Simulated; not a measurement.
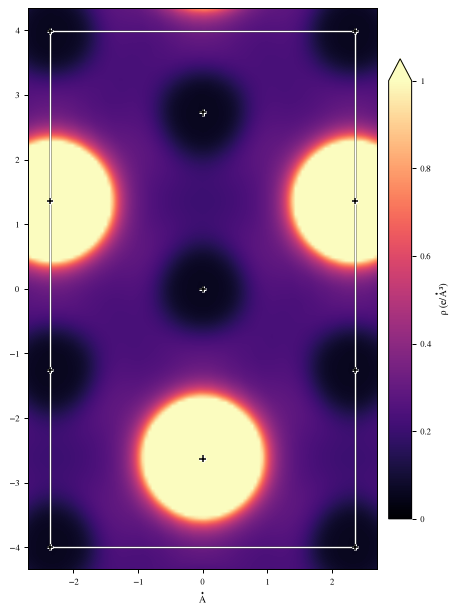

The valence charge density (pseudo) on a plane through atoms (crosses mark nuclei in the plane).

Level of theory: DFT r2SCAN, scalar-relativistic, plane waves, PAW.

Candidates:
A. Al₂Ru, a = 4.71 Å, b = 7.98 Å, c = 8.78 Å, α = 90.00°, β = 90.00°, γ = 90.00°. Space group Fddd; a cell that goes back to a database of computed crystals (as listed there, or changed since), not necessarily the ambient phase; computed without spin polarisation.
B. TiPbO₃, a = 3.86 Å, b = 3.86 Å, c = 4.31 Å, α = 90.00°, β = 90.00°, γ = 90.00°. Space group P4mm; computed without spin polarisation.

> Which candidate gave the map?

Candidate A: Al₂Ru on the (001) plane of the conventional cell, which holds Al and Ru. Al–Ru (2.63 Å): the density is about 0.35 e/Å³ at the midpoint. Al–Al (2.67 Å): ρ is about 0.23 e/Å³ halfway.

Of two timed runs behind this (r2SCAN cell relaxation; inputs of 5 to 6 atoms), the shorter needed 37 s of wall time and the longer 62 s, on 4 threads of Arm Neoverse V1 or Arm Neoverse V2. The hosts were shared, and the program was a development build.
